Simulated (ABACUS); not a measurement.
## SiO₂: geometry relaxation (part 3 of 3)

SiO₂ (I-42d, 6 atoms in the cell); Kohn-Sham DFT of a periodic cell, PBEsol, PseudoDojo NC SR 0.5 PBE standard, no spin polarisation (ABACUS 3.10.1); cutoff 1142.88 eV, 6×6×6 k-mesh, fermi-dirac of 0.05 eV. The structure derives from a Materials Project entry.

Geometry of the input (Å; fractional positions):
```
-2.4773  2.4773  3.6557
2.4773  -2.4773  3.6557
2.4773  2.4773  -3.6557
Si 0.7500  0.2500  0.5000
Si 0.0000  0.0000  0.0000
O  0.8750  0.0282  0.6532
O  0.7782  0.1250  0.1532
O  0.9718  0.6250  0.8468
O  0.3750  0.2218  0.3468
```

Output, continued:
```
 -------------------------------------------
 STEP OF RELAXATION : 3
 -------------------------------------------

[... set-up of the moved cell ...]

 PW ALGORITHM --------------- ION=   3  ELEC=   1--------------------------------
 Notice: Threshold on eigenvalues was too large.
 hsover_error=0.320000 > DRHO=0.004159
 Origin diag ethr = 0.010000
 New diag ethr = 0.000013

 Density error is 0.004382711567
                          Error Threshold = 0.000012997625
----------------------------------------------------------
     Energy           Rydberg                 eV
----------------------------------------------------------
 E_KohnSham     -149.3148547978      -2031.5328212931
 E_Harris       -148.6918022171      -2023.0557560413
 E_Fermi        0.2604726811         3.5439126364
----------------------------------------------------------

[... 5 further cycles ...]
 PW ALGORITHM --------------- ION=   3  ELEC=   7--------------------------------

 Density error is 0.000000000596
                          Error Threshold = 0.000000000034
----------------------------------------------------------
     Energy           Rydberg                 eV
----------------------------------------------------------
 E_KohnSham     -149.3154950910      -2031.5415329284
 E_KS(sigma->0) -149.3154950910      -2031.5415329284
 E_Harris       -149.3155629474      -2031.5424561623
 E_band         -14.2042864540       -193.2592317980
 E_one_elec     -96.1234038345       -1307.8260033045
 E_Hartree      63.2245100700        860.2135902108
 E_xc           -39.8059737444       -541.5880573629
 E_Ewald        -76.6106275820       -1042.3410624717
 E_entropy(-TS) 0.0000000000         0.0000000000
 E_descf        0.0000000000         0.0000000000
 E_exx          0.0000000000         0.0000000000
 E_Fermi        0.2731977967         3.7170467160
----------------------------------------------------------

 charge density convergence is achieved
 final etot is -2031.54153292837 eV
 EFERMI = 3.71704671596 eV

 STATE ENERGY(eV) AND OCCUPATIONS    NSPIN == 1
 1/8 kpoint (Cartesian) = 0.00000 0.00000 0.00000 (7849 pws)
       1     -18.448759       0.009259
       2     -16.392309       0.009259
       3     -16.392309       0.009259
       4     -16.330075       0.009259
       5      -8.587434       0.009259
       6      -4.894430       0.009259
       7      -4.894430       0.009259
       8      -4.620349       0.009259
       9      -1.903186       0.009259
      10      -1.462849       0.009259
      11      -0.978774       0.009259
      12      -0.978774       0.009259
      13      -0.923572       0.009259
      14      -0.094128       0.009259
      15       0.609393       0.009259
      16       0.609393       0.009259
      17       6.412156       0.000000
      18       9.257026       0.000000
      19      11.038982       0.000000
      20      11.038982       0.000000

 2/8 kpoint (Cartesian) = 0.03347 0.00000 -0.02269 (7854 pws)
       1     -18.366974       0.074074
       2     -16.516914       0.074074
       3     -16.397048       0.074074
       4     -16.351251       0.074074
       5      -8.374394       0.074074
       6      -4.962737       0.074074
       7      -4.851277       0.074074
       8      -4.570172       0.074074
       9      -1.901223       0.074074
      10      -1.445377       0.074074
      11      -1.286225       0.074074
      12      -0.978393       0.074074
      13      -0.931116       0.074074
      14      -0.084087       0.074074
      15       0.522846       0.074074
      16       0.560663       0.074074
      17       6.829743       0.000000
      18       9.471788       0.000000
      19      10.482651       0.000000
      20      10.994395       0.000000

 3/8 kpoint (Cartesian) = 0.06694 0.00000 -0.04537 (7867 pws)
       1     -18.159797       0.074074
       2     -16.834092       0.074074
       3     -16.405210       0.074074
       4     -16.364896       0.074074
       5      -7.889088       0.074074
       6      -5.209466       0.074074
       7      -4.716368       0.074074
       8      -4.464244       0.074074
       9      -1.991842       0.074074
      10      -1.709994       0.074074
      11      -1.415045       0.074074
      12      -0.987929       0.074074
      13      -0.898133       0.074074
      14      -0.144797       0.074074
      15       0.300048       0.074074
      16       0.485965       0.074074
      17       7.806287       0.000000
      18       9.941121       0.000000
      19      10.061068       0.000000
      20      10.907951       0.000000

 4/8 kpoint (Cartesian) = 0.10040 0.20081 0.06806 (7868 pws)
       1     -18.012086       0.037037
       2     -17.035560       0.037037
       3     -16.408582       0.037037
       4     -16.371116       0.037037
       5      -7.593763       0.037037
       6      -5.392231       0.037037
       7      -4.618635       0.037037
       8      -4.435357       0.037037
       9      -2.202792       0.037037
      10      -1.683293       0.037037
      11      -1.429187       0.037037
      12      -1.001218       0.037037
      13      -0.865050       0.037037
      14      -0.174313       0.037037
      15       0.127622       0.037037
      16       0.465610       0.037037
      17       8.626292       0.000000
      18       9.536721       0.000000
      19      10.240577       0.000000
      20      10.629222       0.000000

 5/8 kpoint (Cartesian) = 0.03347 0.03347 -0.04537 (7866 pws)
       1     -18.238438       0.074074
       2     -16.709015       0.074074
       3     -16.405904       0.074074
       4     -16.368899       0.074074
       5      -8.053186       0.074074
       6      -5.152278       0.074074
       7      -4.664776       0.074074
       8      -4.563989       0.074074
       9      -1.831759       0.074074
      10      -1.664272       0.074074
      11      -1.479075       0.074074
      12      -1.008188       0.074074
      13      -0.869966       0.074074
      14      -0.165836       0.074074
      15       0.420860       0.074074
      16       0.486140       0.074074
      17       7.418391       0.000000
      18       9.696504       0.000000
      19      10.360655       0.000000
      20      10.811564       0.000000

 6/8 kpoint (Cartesian) = 0.13387 0.16734 0.06806 (7869 pws)
       1     -18.016186       0.148148
       2     -17.020617       0.148148
       3     -16.413233       0.148148
       4     -16.378157       0.148148
       5      -7.566272       0.148148
       6      -5.513069       0.148148
       7      -4.521604       0.148148
       8      -4.441988       0.148148
       9      -2.115824       0.148148
      10      -1.744068       0.148148
      11      -1.524281       0.148148
      12      -0.908380       0.148148
      13      -0.782403       0.148148
      14      -0.321955       0.148148
      15       0.190499       0.148148
      16       0.447446       0.148148
      17       8.421747       0.000000
      18       9.975655       0.000000
      19      10.044478       0.000000
      20      10.663638       0.000000

[... levels at 2 further k points ...]

------------------------------------------------------------------------------------------
 TOTAL-FORCE (eV/Angstrom)
------------------------------------------------------------------------------------------
                       Si1         0.0000000000         0.0000000000         0.0000000000
                       Si2         0.0000000000         0.0000000000         0.0000000000
                        O1         0.0020197961         0.0000000000         0.0000000000
                        O2         0.0000000000         0.0020197961         0.0000000000
                        O3         0.0000000000        -0.0020197961         0.0000000000
                        O4        -0.0020197961         0.0000000000         0.0000000000
------------------------------------------------------------------------------------------

----------------------------------------------------------------
 TOTAL-STRESS (KBAR)
----------------------------------------------------------------
         0.0036626048         0.0000000000         0.0000000000
         0.0000000000         0.0036626048        -0.0000000000
        -0.0000000000        -0.0000000000        -0.5561413269
----------------------------------------------------------------
 TOTAL-PRESSURE: -0.182939 KBAR

 Largest gradient in force is 0.002020 eV/A.
 Threshold is 0.010000 eV/A.

 Largest gradient in stress is 0.556141 kbar.
 Threshold is 1.000000 kbar.

 Relaxation is converged!

 --------------------------------------------
 !FINAL_ETOT_IS -2031.5415329283741812 eV
 --------------------------------------------
```

Standard output:
```
ABACUS v3.10.1

               Atomic-orbital Based Ab-initio Computation at UStc

 dft_functional readin is: pbesol
 dft_functional in pseudopot file is: PBE
 Please make sure this is what you need
 dft_functional readin is: pbesol
 dft_functional in pseudopot file is: PBE
 Please make sure this is what you need
 UNIFORM GRID DIM        : 60 * 60 * 60
 UNIFORM GRID DIM(BIG)   : 60 * 60 * 60
 ---------------------------------------------------------
 Cell relaxation calculations
 ---------------------------------------------------------
 SPIN    KPOINTS         PROCESSORS  THREADS
 1       30              4           4
 ---------------------------------------------------------
 Use plane wave basis
 ---------------------------------------------------------
 ELEMENT NATOM       XC
 Si      2
 O       4
 ---------------------------------------------------------
 Initial plane wave basis and FFT box
 ---------------------------------------------------------
 -------------------------------------------
 STEP OF RELAXATION : 1
 -------------------------------------------
 START CHARGE      : atomic
 ITER       ETOT/eV          EDIFF/eV         DRHO     TIME/s
 DA1     -2.02532837e+03   0.00000000e+00   1.3046e+00   9.07
 DA2     -2.03025242e+03  -4.92405146e+00   4.3178e-01   6.90
 DA3     -2.03150454e+03  -1.25211893e+00   7.8132e-03   6.25
 DA4     -2.03152780e+03  -2.32579979e-02   1.4800e-04   7.01
 DA5     -2.03152879e+03  -9.96325913e-04   2.3753e-05   7.45
 DA6     -2.03152889e+03  -9.98742711e-05   2.8652e-06   8.13
 DA7     -2.03152890e+03  -1.21953553e-05   3.5845e-07   7.67
 DA8     -2.03152891e+03  -1.09167054e-06   1.6485e-09   7.10
----------------------------------------------------------------
 TOTAL-STRESS (KBAR)
----------------------------------------------------------------
        27.6805473905         0.0000000000        -0.0000000000
         0.0000000000        27.6805473905         0.0000000000
        -0.0000000000        -0.0000000000        26.2571372610
----------------------------------------------------------------
 TOTAL-PRESSURE: 27.206077 KBAR

 ETOT DIFF (eV)       : 0.000000
 LARGEST GRAD (eV/A)  : 0.182321
 -------------------------------------------
 STEP OF RELAXATION : 2
 -------------------------------------------
 ITER       ETOT/eV          EDIFF/eV         DRHO     TIME/s
 DA1     -2.03150951e+03   0.00000000e+00   1.6828e-03  13.38
 DA2     -2.03151221e+03  -2.70108757e-03   1.5328e-04   6.87
 DA3     -2.03151257e+03  -3.58284320e-04   3.5850e-05   6.83
 DA4     -2.03151268e+03  -1.10218101e-04   1.8894e-06   6.31
 DA5     -2.03151269e+03  -7.11729258e-06   1.3002e-07   6.66
 DA6     -2.03151269e+03  -6.41312550e-07   6.1454e-09   7.91
----------------------------------------------------------------
 TOTAL-STRESS (KBAR)
----------------------------------------------------------------
       -38.6874029526        -0.0000000000         0.0000000000
        -0.0000000000       -38.6874029526        -0.0000000000
         0.0000000000         0.0000000000       -37.9218066599
----------------------------------------------------------------
 TOTAL-PRESSURE: -38.432204 KBAR

 ETOT DIFF (eV)       : 0.016217
 LARGEST GRAD (eV/A)  : 0.268237
 -------------------------------------------
 STEP OF RELAXATION : 3
 -------------------------------------------
 ITER       ETOT/eV          EDIFF/eV         DRHO     TIME/s
 DA1     -2.03153282e+03   0.00000000e+00   4.3827e-03  11.89
 DA2     -2.03154015e+03  -7.32889844e-03   4.2972e-04   6.90
 DA3     -2.03154122e+03  -1.07435860e-03   9.3293e-05   6.81
 DA4     -2.03154151e+03  -2.87979534e-04   4.5208e-06   6.34
 DA5     -2.03154153e+03  -1.86070763e-05   3.3464e-07   7.09
 DA6     -2.03154153e+03  -1.70667260e-06   1.0944e-08   8.30
 DA7     -2.03154153e+03  -8.49828958e-08   5.9632e-10   8.35
----------------------------------------------------------------
 TOTAL-STRESS (KBAR)
----------------------------------------------------------------
         0.0036626048         0.0000000000         0.0000000000
         0.0000000000         0.0036626048        -0.0000000000
        -0.0000000000        -0.0000000000        -0.5561413269
----------------------------------------------------------------
 TOTAL-PRESSURE: -0.182939 KBAR

 ETOT DIFF (eV)       : -0.028844
 LARGEST GRAD (eV/A)  : 0.002020
```

Trajectory as extended XYZ (Å, eV, eV/Å), 3 frames, from step=0 to step=2:
```
6
Lattice="-2.4773 2.4773 3.6557 2.4773 -2.4773 3.6557 2.4773 2.4773 -3.6557" Properties=species:S:1:pos:R:3:forces:R:3 step=0 energy=-2031.52891 pressure_GPa=2.72
Si    0.0000    2.4773    1.8278    0.0000   0.0000   0.0000
Si    0.0000    0.0000    0.0000    0.0000   0.0000   0.0000
O    -0.4795    3.7159    0.9139   -0.1823   0.0000   0.0000
O    -1.2386    1.9978    2.7418    0.0000  -0.1823   0.0000
O     1.2386    2.9568    2.7418    0.0000   0.1823   0.0000
O     0.4795    1.2386    0.9139    0.1823   0.0000   0.0000
6
Lattice="-2.5093 2.5093 3.7005 2.5093 -2.5093 3.7005 2.5093 2.5093 -3.7005" Properties=species:S:1:pos:R:3:forces:R:3 step=1 energy=-2031.51269 pressure_GPa=-3.84
Si    0.0000    2.5093    1.8502    0.0000   0.0000   0.0000
Si    0.0000    0.0000    0.0000    0.0000   0.0000   0.0000
O    -0.4950    3.7639    0.9251    0.2682   0.0000   0.0000
O    -1.2546    2.0143    2.7754    0.0000   0.2682   0.0000
O     1.2546    3.0043    2.7754    0.0000  -0.2682   0.0000
O     0.4950    1.2546    0.9251   -0.2682   0.0000   0.0000
6
Lattice="-2.4899 2.4899 3.6734 2.4899 -2.4899 3.6734 2.4899 2.4899 -3.6734" Properties=species:S:1:pos:R:3:forces:R:3 step=2 energy=-2031.54153 pressure_GPa=-0.02
Si    0.0000    2.4899    1.8367    0.0000   0.0000   0.0000
Si    0.0000    0.0000    0.0000    0.0000   0.0000   0.0000
O    -0.4857    3.7349    0.9183    0.0020   0.0000   0.0000
O    -1.2450    2.0043    2.7550    0.0000   0.0020   0.0000
O     1.2450    2.9756    2.7550    0.0000  -0.0020   0.0000
O     0.4857    1.2450    0.9183   -0.0020   0.0000   0.0000
```

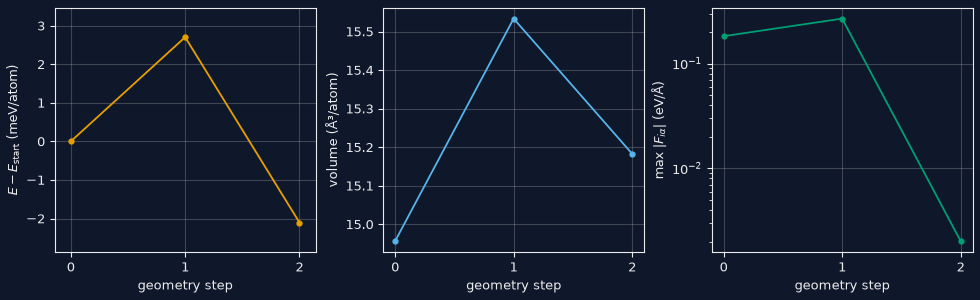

Progress of the relaxation, step by step (steps are counted from 0).

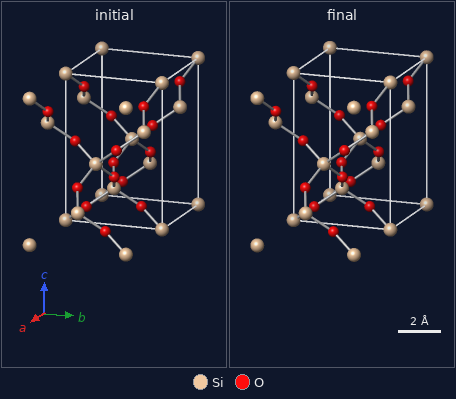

Before (left) and after (right) the relaxation, at one scale (ball-and-stick view of the cell 2 times as large as that of the calculation, set on its symmetry axes, repeated 2 × 1 × 1, seen slightly off an axis). Over 2 geometry steps the energy falls by 2.1 meV per atom. The largest force component goes from 0.18 to 0.002 eV/Å. Pressure: 2.72 GPa at the start and −0.02 GPa at the end. No atom moves by more than 0.005 Å relative to the cell. Cell: a = b 4.955 → 4.980 Å (+0.5 %), c 7.311 → 7.347 Å (+0.5 %). Volume +1.5 %. Among the contacts that change: Si1–O3 1.612 → 1.621 Å. The space group stays I-42d (No. 122). (Atoms are counted from 1 in the order of the input.)

Summary:

- outcome: converged
- space group (tolerance 0.01 Å): I-42d (122)
- electrons treated: 32
- free energy: −2031.5415 eV
- Fermi energy: 3.717 eV
- gap on the k-point mesh: 5.80 eV
- pressure: −0.02 GPa
- final volume: 91.10 Å³
- largest force (length of the vector) at the end: 0.002 eV/Å
- final cell: a = 5.089 Å, b = 5.089 Å, c = 5.089 Å, α = 121.41°, β = 121.41°, γ = 87.58°
- hardware: 4 threads of Intel Xeon @ 2.50GHz (Skylake/Cascade Lake), 32 GiB of memory available, shared host
- wall time: 2.9 min (CPU time 12 min)
- peak memory: 0.72 GiB
